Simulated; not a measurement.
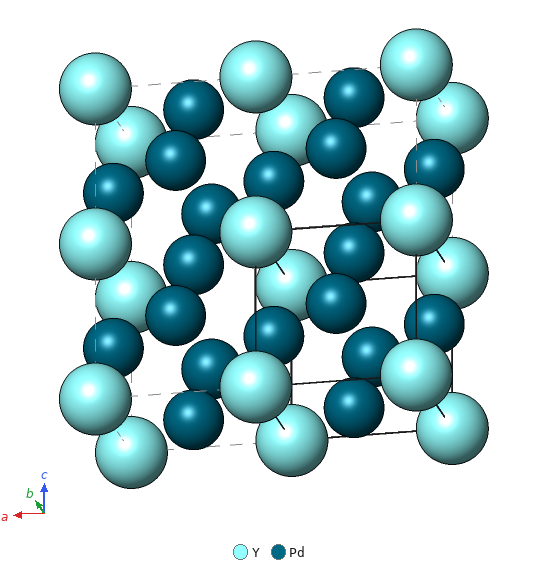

The figure gives a spheres-only picture of the atoms, viewed from a general direction. The solid frame is a single conventional unit cell within a 2×1×2 block. Cell: a = 4.148 Å, b = 4.148 Å, c = 4.148 Å, α = 90.00°, β = 90.00°, γ = 90.00°.

What structure is drawn here?

Formula: YPd3. It belongs to space group Pm-3m (No. 221) and has a primitive cubic lattice. The arrangement is known as Cu₃Au (L1₂) type. The cell has 4 atoms, namely 1 Y, 3 Pd. Y is coordinated by twelve Pd in a cuboctahedral arrangement at about 2.9 Å. Each Pd is bonded to eight Pd and four Y in a cuboctahedral arrangement (about 2.9 Å to Pd, 2.9 Å to Y).

Source of the structure: a structure as deposited in the Crystallography Open Database. The cell was then strained or its atoms displaced on purpose. A calculation with the program used it as input.

At this level of theory the run's own cell isn't at rest (stretched, at -12 GPa), so its distances can differ from those at equilibrium, the more so the softer the solid.

Time and hardware: the run behind this (4 atoms in its input) took 19 s of wall time on one thread of Arm Neoverse V1, with a peak memory of 0.6 GiB. Command: `dft run input.yaml --threads 1 --pin off --max-ram 4096MiB --backend cpu --events-out ev --progress --plain --runs-dir out`. The host was shared, and the program was a development build.
